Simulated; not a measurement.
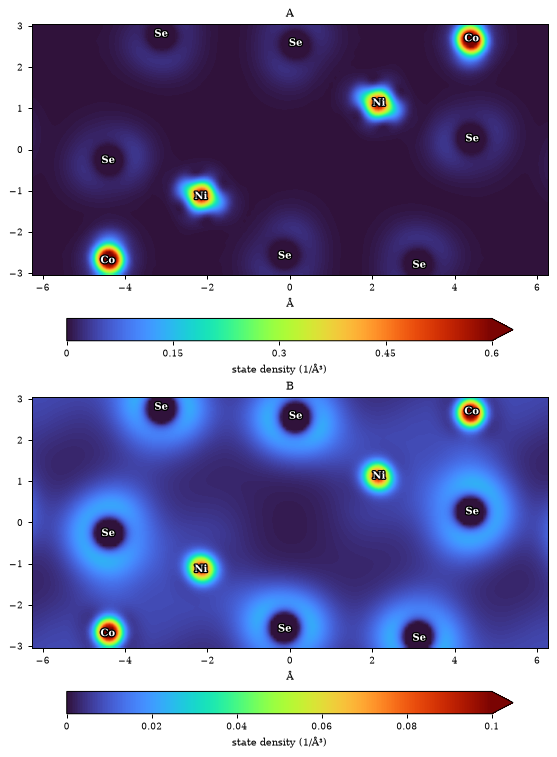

CoNi2Se4: densities of the states in two energy windows, on the (010) plane of the conventional cell.

Space group C2/m; computed without spin polarisation. The cell comes from a database of computed structures, not from a measurement.

Computed with DFT PBE, scalar-relativistic, plane waves, PAW.

In a PAW calculation such maps are meaningful between the atoms, not at the nuclei.

```xyz
14
Lattice="11.8323 0.0000 0.0000 0.0000 3.6348 0.0000 -2.9993 0.0000 5.3862" Properties=species:S:1:pos:R:3 pbc="T T T"
Co    0.0000    0.0000    0.0000
Co    5.9161    1.8174    0.0000
Ni    2.2558    0.0000    1.5601
Ni    8.1720    1.8174    1.5601
Ni    0.6610    1.8174    3.8261
Ni    6.5772    0.0000    3.8261
Se   -0.0014    0.0000    2.4295
Se    5.9147    1.8174    2.4295
Se    2.9183    1.8174    2.9566
Se    8.8344    0.0000    2.9566
Se    4.2839    0.0000    0.1107
Se   10.2000    1.8174    0.1107
Se   -1.3670    1.8174    5.2754
Se    4.5491    0.0000    5.2754
```

**Match the panels to the energy ranges (zero at the Fermi level): −7.1 to −4.7 eV and 0.0 to +1.2 eV.**

Panel A: 0.0 to +1.2 eV, the empty states just over the Fermi level, mainly Se 4p (50 %), Ni 3d (25 %) and Co 3d (20 %).
Panel B: −7.1 to −4.7 eV, the lower third of the occupied valence band, mainly Se 4p (75 %).
The characters are Löwdin shares on a minimal set of atomic orbitals.

Cost: of two timed runs behind this (inputs of 7 atoms), the shorter took 80 s of wall time and the longer 1.9 min, on 2 threads of Arm Neoverse N1. Launch command: `dft run input.yaml --threads 2 --pin off --max-ram 4096MiB --backend cpu --events-out ev --progress --plain --runs-dir out`. The hosts were shared, so the times are rough. The program was a development build.
